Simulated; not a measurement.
Geometry relaxation, with input and output: NbN (part 1 of 2)

NbN (P-6m2, 2 atoms in the cell), computed with DFT, PBE, paw_fr, spin-orbit coupling.

The structure was made by swapping elements on the sites of another compound; it need not be a known phase. Figures and captions count atoms from 1; the log counts them from 0 in places.

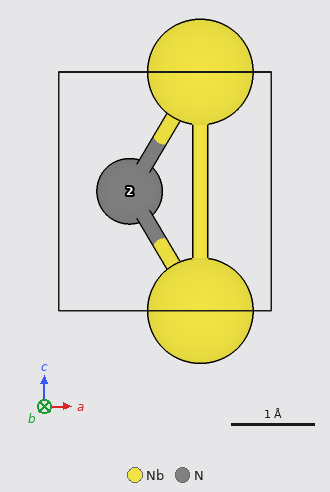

The starting structure (ball-and-stick view of the cell of the calculation, along the b axis; atoms are numbered from 1 in the order of the input).

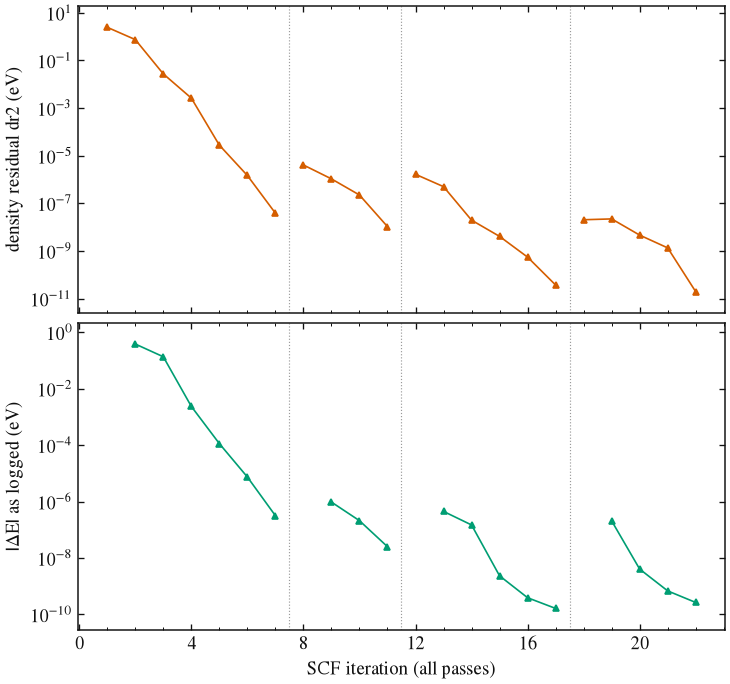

Convergence of the self-consistent field: density residual dr2 and size of the energy change against the SCF iteration. The dotted lines part the SCF passes of the relaxation: geometry steps, rejected trials and re-solves on a re-selected basis. The passes take 7, 4, 6 and 5 iterations.

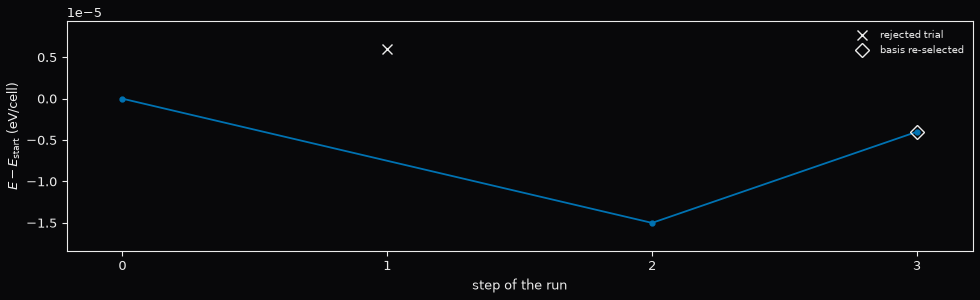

Progress of the relaxation, step by step (the first geometry is step 0 here and step 1 in the log). The energy falls by next to nothing (0.0 meV per cell of the calculation) in 2 geometry steps. All forces vanish by symmetry, so only the cell relaxes. The pressure goes from −0.07 to 0.00 GPa. The line search rejected the trial step at point 1 (counted from 0) and went back. No atom moves by more than 0.005 Å relative to the cell. The space group stays P-6m2 (No. 187). A last SCF at the same geometry on a re-selected plane-wave basis shifts the energy by +0.0 meV per cell of the calculation.

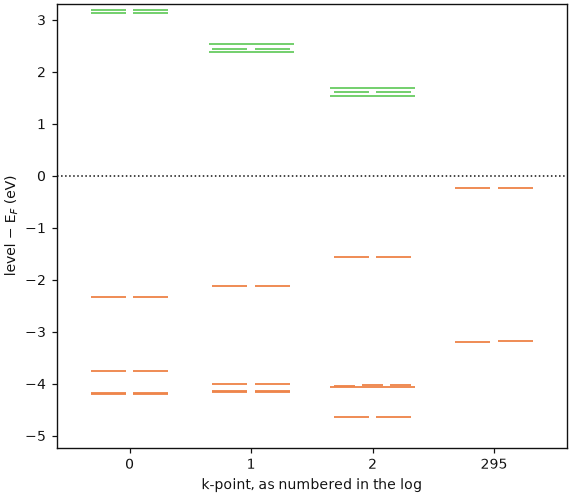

Kohn–Sham levels near the Fermi level (dotted) at the few k-points that the log prints; levels within 0.02 eV of each other stand side by side. The system is metallic on the full mesh.

The input and output of the run follow.

### The input
```yaml
crystal:
  lattice:
    - [2.9611200312, 0.0, 0.0]
    - [-1.4805600156, 2.5644051706, 0.0]
    - [0.0, 0.0, 2.8833241518]
  atoms:
    - { symbol: Nb, position: [0.6666666667, 0.3333333333, 0.0] }
    - { symbol: "N", position: [0.3333333333, 0.6666666667, 0.5] }
basis:
  ecutwfc: 420
  precision: f64
kpoints:
  mp_grid: { grid: [18, 18, 14] }
hamiltonian:
  xc: pbe
  pseudopotentials: { kind: paw_fr }
scf:
  occupations: { method: gaussian, width: 0.1 }
  eigensolver: { kind: davidson }
output:
  forces: true
  eigenvalues: true
  stress: true
relax:
  adjacent_minimum: "off"
  f_tol: 0.01
  max_steps: 60
  cell: { stress_tol: 0.1 }
magnetization:
  noncollinear: true
  spin_orbit: true
```

Run as:
```bash
dft run input.yaml --threads 1 --pin off --max-ram 2560MiB --backend cpu --events-out ev --progress --plain --runs-dir out
```

### What the program printed
```
Engine: dft, x86_64-unknown-linux-gnu
Pseudopotentials: kind: paw_fr
Pseudopotential: Nb, paw_fr, valence charge 13, recommended cutoff 420 eV (normal), Nb.paw#standard-fr
Pseudopotential: N, paw_fr, valence charge 5, recommended cutoff 420 eV (normal), N.paw#standard-fr
Functional definition: PBE
  parameter kappa = 0.804
  parameter beta = 0.06672455060314922
  exchange = pbe_x(kappa = kappa, mu = beta*pi^2/3)
  correlation = pbe_c(beta = beta)
non-collinear run that drives no moment, with spin-orbit: no starting moment large enough to seed its density (crystal.atoms[].spin), no starting occupations that ask for one, no magnetisation constraint and no magnetic field, so the semilocal B_xc is pinned to zero
Crystal: 2 atoms, lattice volume = 21.895 Å³
Basis set: ecut = 420 eV, 405 PW (Γ), exchange–correlation on 40×40×40 points (8 copies of the dense FFT grid, shifted against one another)
Bands: 26, of which v1, the nominal top of the filled ones, is band 18 counted from 1 (17 counted from 0)
Symmetry: 12 space group operations + 12 with time reversal
Magnetic group: BNS 187.210 (UNI 1440), of the structure as read, at distance tolerance 2.8e-5 Å
k-points: 296 of 4536 (time reversal used)
Projection manifold: j_resolved (fully-relativistic pseudo-atomic orbitals)
Non-local potential: Nb, projectors of the file, l = 0: 3, l = 1: 4, l = 2: 4, l = 3: 2
Non-local potential: N, projectors of the file, l = 0: 2, l = 1: 4, l = 2: 2
PAW form: soft (Blöchl's): semilocal exchange-correlation on the pseudo side does not see the compensation charge
PAW one-centre angular grid: Nb, 590 points (default); XC on 64 Gauss nodes
PAW one-centre angular grid: N, 110 points (default); XC on 64 Gauss nodes
Initial density: superposition of atomic densities (chi_scale 0.1, normalization cell, long waves kept (reshape's long-wave potential 0.00 eV rms))
Initial wavefunctions: pseudopotential atomic-orbital guess
Functional: x = pbe(κ = 0.804, μ = 0.2195149727645171), c = pbe(β = 0.06672455060314922)
SCF iter   1: F=—  HF=-4940.079555 eV  |F-HF|=—  |Δ(HF+E_count)|=         —  Δρ=9.51e-2  dr2=2.45e0  dr2_m=0.00e0 (ungated)  ethr=1.00e-1  |M|=0.00e0 ∫|m|=0.00e0 μB  |m|>n=0.0e0 m-floor=0.0e0 τ_xc=0.0e0  β_m=0.30  ⟨swp⟩=3.0  Hψ=26139  notcnv=0
preconditioner: auto → none  [metal: Δε(μ)=0.013 eV  Ē_g=10.694 eV  σ=0.100 eV  W_gap=0.07  n_scr=8 (ndim 8)  ℏωp=25.1 eV  f_vac=0.000  D(μ)=0.06/eV (n_scr^D=0)  sad-step TF]
SCF iter   2: F=—  HF=-4939.697924 eV  |F-HF|=—  |Δ(HF+E_count)|=   3.82e-1  Δρ=5.69e-2  dr2=7.47e-1  dr2_m=0.00e0 (ungated)  ethr=1.36e-2  |M|=0.00e0 ∫|m|=0.00e0 μB  |m|>n=0.0e0 m-floor=0.0e0 τ_xc=0.0e0  β_m=0.47  ⟨swp⟩=2.0  Hψ=15404  notcnv=0
iter 3 solved again at ethr=1.47e-4 eV; its pass at ethr=4.15e-3 eV (dr2=2.65e-2 eV) is discarded
SCF iter   3: F=—  HF=-4939.562460 eV  |F-HF|=—  |Δ(HF+E_count)|=   1.35e-1  Δρ=1.81e-2  dr2=2.71e-2  dr2_m=0.00e0 (ungated)  ethr=1.47e-4  |M|=0.00e0 ∫|m|=0.00e0 μB  |m|>n=0.0e0 m-floor=0.0e0 τ_xc=0.0e0  β_m=0.58  ⟨swp⟩=2.6  Hψ=32898  notcnv=0  defer=4
SCF iter   4: F=—  HF=-4939.564812 eV  |F-HF|=—  |Δ(HF+E_count)|=   2.35e-3  Δρ=4.35e-3  dr2=2.61e-3  dr2_m=0.00e0 (ungated)  ethr=1.47e-4  |M|=0.00e0 ∫|m|=0.00e0 μB  |m|>n=0.0e0 m-floor=0.0e0 τ_xc=0.0e0  β_m=0.64  ⟨swp⟩=2.0  Hψ=13775  notcnv=0
SCF iter   5: F=—  HF=-4939.564924 eV  |F-HF|=—  |Δ(HF+E_count)|=   1.13e-4  Δρ=4.62e-4  dr2=2.76e-5  dr2_m=0.00e0 (ungated)  ethr=1.45e-5  |M|=0.00e0 ∫|m|=0.00e0 μB  |m|>n=0.0e0 m-floor=0.0e0 τ_xc=0.0e0  β_m=0.70  ⟨swp⟩=2.7  Hψ=13528  notcnv=0
SCF iter   6: F=—  HF=-4939.564932 eV  |F-HF|=—  |Δ(HF+E_count)|=   7.41e-6  Δρ=1.08e-4  dr2=1.47e-6  dr2_m=0.00e0 (ungated)  ethr=1.54e-7  |M|=0.00e0 ∫|m|=0.00e0 μB  |m|>n=0.0e0 m-floor=0.0e0 τ_xc=0.0e0  β_m=0.73  ⟨swp⟩=3.3  Hψ=17102  notcnv=0
SCF iter   7: F=-4939.564932 eV  HF=-4939.564932 eV  |F-HF|=8.33e-9  |Δ(HF+E_count)|=   3.16e-7  Δρ=1.64e-5  dr2=3.85e-8  dr2_m=0.00e0 (ungated)  ethr=8.17e-9  |M|=0.00e0 ∫|m|=0.00e0 μB  |m|>n=0.0e0 m-floor=0.0e0 τ_xc=0.0e0  ⟨swp⟩=3.0  Hψ=14623  notcnv=0
SCF 1 converged in 7 iterations: F = -4939.564932 eV  dr2 = 3.85e-8
  Residual-converged pass: ⟨swp⟩=3.1  Hψ=18254  notcnv=0  max |occ|·‖R‖ = 6.7e-6 eV (tolerance 6.7e-6 eV)  dr2=4.21e-8  dr2_m=0.00e0 (ungated)  dr2_onsite=1.61e-9  max |Δocc| = 1.7e-9
  greatest PAW one-centre occupation: 0.998 electrons in one spin orbital (limit 2), on the Nb atom at site 0 (counted from 0), in its partial waves of l = 0
relax step   1: F+E_penalty+E_count = -4939.56493187 eV  Δ(F+E_penalty+E_count) = +0.000e0 eV  max|allowed force component| = 5.551e-17 eV/Å  Δτ_max = 0.0000 Å  P = -0.073 GPa  Ω = 21.895 Å³  (7 SCF iters, dr2 threshold 1.00e-7 eV, accepted)
Crystal: 2 atoms, lattice volume = 21.892 Å³
Projection manifold: j_resolved (fully-relativistic pseudo-atomic orbitals)
Initial density: handed on by an earlier stage of this run
Initial wavefunctions: those handed on with the density
iter 1 solved again at ethr=3.39e-7 eV; its pass at ethr=1.00e-1 eV (dr2=6.10e-5 eV) is discarded
SCF iter   1: F=—  HF=-4939.564927 eV  |F-HF|=—  |Δ(HF+E_count)|=         —  Δρ=1.40e-4  dr2=4.06e-6  dr2_m=0.00e0 (ungated)  ethr=3.39e-7  |M|=0.00e0 ∫|m|=0.00e0 μB  |m|>n=0.0e0 m-floor=0.0e0 τ_xc=0.0e0  β_m=0.30  ⟨swp⟩=4.9  Hψ=38156  notcnv=0
preconditioner: auto → none  [metal: Δε(μ)=0.014 eV  Ē_g=9.928 eV  σ=0.100 eV  W_gap=0.08  n_scr=8 (ndim 8)  ℏωp=25.1 eV  f_vac=0.000  D(μ)=0.22/eV (n_scr^D=0)]
SCF iter   2: F=—  HF=-4939.564926 eV  |F-HF|=—  |Δ(HF+E_count)|=   9.57e-7  Δρ=8.15e-5  dr2=1.06e-6  dr2_m=0.00e0 (ungated)  ethr=2.26e-8  |M|=0.00e0 ∫|m|=0.00e0 μB  |m|>n=0.0e0 m-floor=0.0e0 τ_xc=0.0e0  β_m=0.41  ⟨swp⟩=2.1  Hψ=13102  notcnv=0
SCF iter   3: F=—  HF=-4939.564926 eV  |F-HF|=—  |Δ(HF+E_count)|=   2.10e-7  Δρ=3.55e-5  dr2=2.23e-7  dr2_m=0.00e0 (ungated)  ethr=5.90e-9  |M|=0.00e0 ∫|m|=0.00e0 μB  |m|>n=0.0e0 m-floor=0.0e0 τ_xc=0.0e0  β_m=0.38  ⟨swp⟩=3.1  Hψ=13867  notcnv=0
iter 4 solved again at ethr=5.67e-11 eV; its pass at ethr=1.24e-9 eV (dr2=1.02e-8 eV) is discarded
SCF iter   4: F=-4939.564926 eV  HF=-4939.564926 eV  |F-HF|=4.56e-9  |Δ(HF+E_count)|=   2.51e-8  Δρ=1.34e-5  dr2=1.05e-8  dr2_m=0.00e0 (ungated)  ethr=5.67e-11  |M|=0.00e0 ∫|m|=0.00e0 μB  |m|>n=0.0e0 m-floor=0.0e0 τ_xc=0.0e0  ⟨swp⟩=2.8  Hψ=28163  notcnv=0
SCF 2 converged in 4 iterations: F = -4939.564926 eV  dr2 = 1.05e-8
  Residual-converged pass: ⟨swp⟩=2.0  Hψ=12210  notcnv=0  max |occ|·‖R‖ = 7.4e-6 eV (tolerance 7.4e-6 eV)  dr2=1.07e-8  dr2_m=0.00e0 (ungated)  dr2_onsite=1.05e-9  max |Δocc| = 1.2e-11
relax step   2: F+E_penalty+E_count = -4939.56492557 eV  Δ(F+E_penalty+E_count) = +6.295e-6 eV  max|allowed force component| = 4.626e-17 eV/Å  Δτ_max = 0.0000 Å  P = -0.010 GPa  Ω = 21.892 Å³  energy of the carried Pulay correction = +3.773e-6 eV  (4 SCF iters, dr2 threshold 1.22e-7 eV, rejected (line search))
Crystal: 2 atoms, lattice volume = 21.890 Å³
Projection manifold: j_resolved (fully-relativistic pseudo-atomic orbitals)
iter 1 solved again at ethr=1.55e-7 eV; its pass at ethr=1.00e-1 eV (dr2=2.80e-5 eV) is discarded
```

Timing: the run behind this (2 atoms in its input) took 5.4 min of wall time on one thread of Intel Xeon at 2.5 GHz (Skylake/Cascade Lake), with a peak memory of 0.52 GiB. The host was shared, so the time is rough. The program was a development build.
